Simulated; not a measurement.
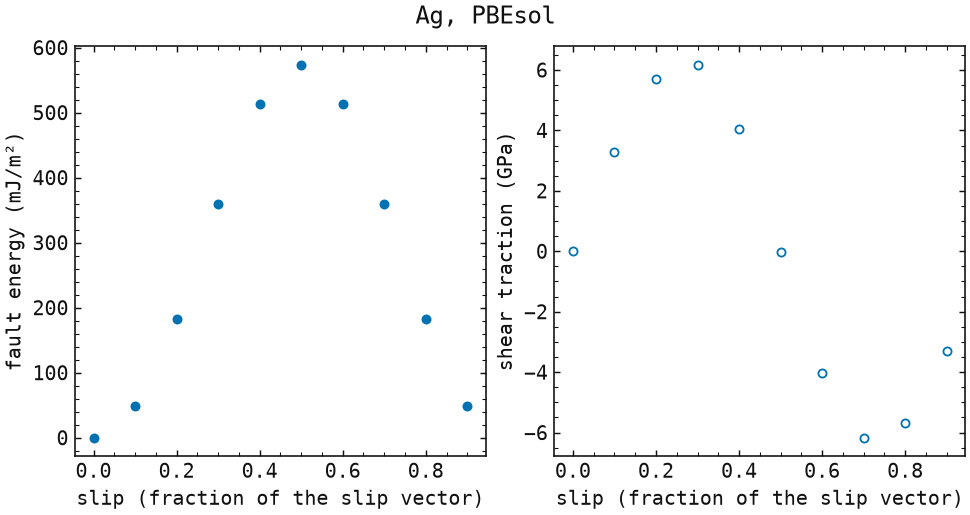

Figure. Fault energy and shear traction against slip for Ag, space group Fm-3m (No. 225).

The points at slip 0.6, 0.7, 0.8 and 0.9 follow from computed ones by symmetry.

The highest fault energy among the points, a lower bound to the barrier to rigid slip along this vector, is 574 mJ/m² at slip 0.5; no local minimum, hence no metastable fault, shows among the points. The shear traction goes from 0.00 GPa at slip 0.0 to −3.30 GPa at 0.9, not monotonically, with a high of 6.17 GPa at 0.3 and a low of −6.17 GPa at 0.7. The spacing at cut is 2.36 Å.

Method: rigid slide of a crystal across a plane by tilting cell vector c, one fault a cell, unrelaxed, by plane-wave density functional theory with PAW datasets, free energies less that of the undisturbed cell; scalar-relativistic. Level: PBEsol, no spin polarisation.

```json
{"setting": "wave cutoff", "value": "420 eV"}
{"setting": "k mesh", "value": "18×18×4"}
{"setting": "occupations", "value": "Gaussian"}
{"setting": "smearing width", "value": "0.15 eV"}
{"setting": "k shift", "value": "(0, 0, 0) (mesh steps)"}
{"setting": "start", "value": "as given"}
{"setting": "height of the cut", "value": "0 (fraction of cell vector c)"}
{"setting": "slip vector", "value": "(1, 0) (multiples of cell vectors a and b)"}
```

The given structure:
```yaml
crystal:
  lattice:
    - [2.04310, -2.04310, 0.00000]
    - [2.04310, 0.00000, -2.04310]
    - [8.17240, 8.17240, 8.17240]
  atoms:
    - { symbol: Ag, position: [0.66667, 0.66667, 0.08332] }
    - { symbol: Ag, position: [0.00000, 0.00000, 0.91665] }
    - { symbol: Ag, position: [0.33333, 0.33333, 0.24998] }
    - { symbol: Ag, position: [0.66667, 0.66667, 0.58332] }
    - { symbol: Ag, position: [0.00000, 0.00000, 0.41665] }
    - { symbol: Ag, position: [0.33333, 0.33333, 0.74998] }
```

Limits of the calculation: reference crystal is not relaxed.

Cost: 6 of the runs behind this (PBEsol single point; inputs of 6 atoms) needed 17 s to 2.2 min of wall time each (median 2 min), on 2 threads of Arm Neoverse V1 or Arm Neoverse V2. Launch command: `dft run input.yaml --threads 2 --pin off --max-ram 5120MiB --backend cpu --events-out ev --progress --plain --runs-dir out`. The hosts were shared with other jobs. The program was a development build.
